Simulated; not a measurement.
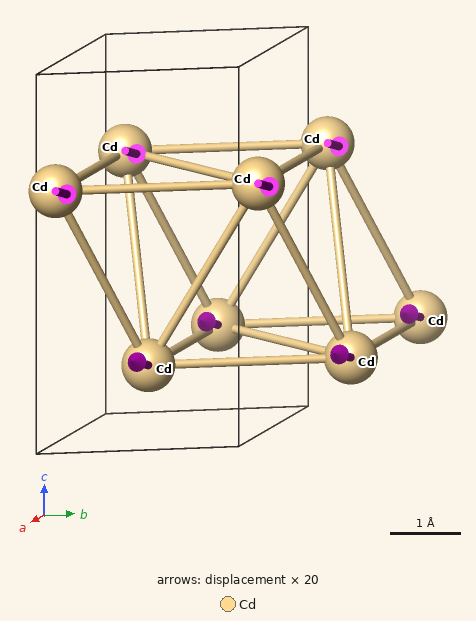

A relaxation of a crystal of Cd (set up in P-1). The starting structure is drawn; purple arrows show the displacements (the part carried along by the change of the cell is left out), magnified 20 times.

A ball-and-stick model of the cell of the calculation, repeated 2 × 2 × 1 with one cell outlined, seen slightly off an axis.

Case: atoms shaken by about 0.05 Å, then relaxed with the cell.

Theory: DFT, r2SCAN, PAW with the program's default frozen-core files, scalar-relativistic. Set-up: plane-wave cutoff 500 eV; k-point mesh 9 × 9 × 4; occupations fermi dirac; smearing width 0.05 eV; no spin polarisation; cell and atoms relaxed; force threshold 0.01 eV/Å; at most 80 steps.

**What happened in the run?**

The largest moves relative to the cell, 0.036 Å, are those of Cd atoms. The volume changes by +4.5 %, with a 2.979 → 2.931 Å (−1.6 %), b 2.979 → 2.928 Å (−1.7 %), c 5.618 → 6.080 Å (+8.2 %), α 90.0° → 91.2°, β 90.0° → 88.6°, γ 120.0° → 120.1°. Near-neighbour distances that change, for instance: Cd–Cd 3.247 → 3.502 Å, Cd–Cd 3.276 → 3.490 Å, Cd–Cd 3.345 → 3.521 Å, Cd–Cd 3.278 → 3.453 Å. The space group stays P-1 (No. 2). After 12 accepted moves (16 points after the start) the energy has fallen by 25.8 meV per atom. Largest force component: 0.039 eV/Å at the start, 0.00083 eV/Å at the end. Pressure: 0.71 GPa at the start and 0.00 GPa at the end. The line search rejected the trial steps at points 11, 14 of the run, counted from 0. At 2 points the geometry stayed and the basis and grid were re-selected for the new cell (energy shift of 1.0 meV per atom at most each time).

Timing: the run behind this (2 atoms in its input) took 6.6 min on one thread (processor not recorded). Command: `dft run input.yaml --threads 1 --pin off --max-ram 2048MiB --backend cpu --events-out ev --progress --plain --runs-dir out`. The program was a development build.
